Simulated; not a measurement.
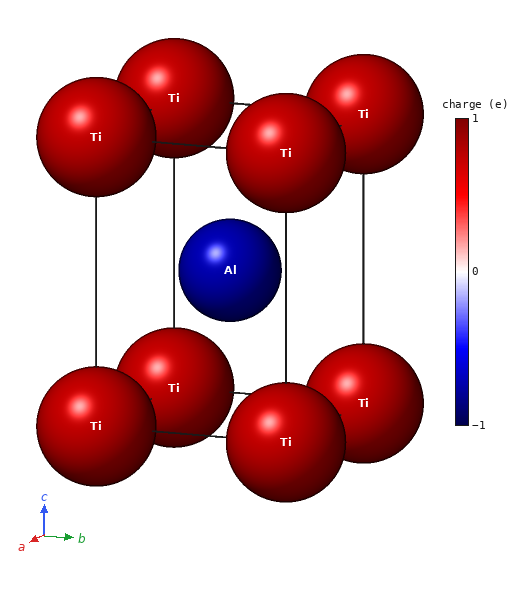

We look at a spheres-only model of the crystal slightly off an axis. The frame is the simulation cell; atoms at its boundary are shown with their periodic copies. The atoms of this TiAl cell are coloured by their Bader charge.

The calculation used an electronic-structure code, DFT PBE, scalar-relativistic, plane waves, PAW, with a kinetic-energy cutoff of 420 eV, k-mesh 20×20×14, Gaussian smearing of 0.1 eV, no spin polarisation.

Question: Which elements give up electrons and which take them?

Answer: Most positive: Ti; most negative: Al. Charges: about Ti +0.7 e; Al -0.7 e.

The structure was taken from a structure as deposited in the Crystallography Open Database. Earlier steps of the study may have refined or changed the cell and positions. The program was used for an electronic-structure calculation on it.

Run time: the PBE single point behind this (2 atoms in its input) took 40 s (wall time) on one thread of Intel Xeon at 2.7 GHz, with a peak memory of 0.55 GiB. The host was shared with other jobs. The program was a development build.
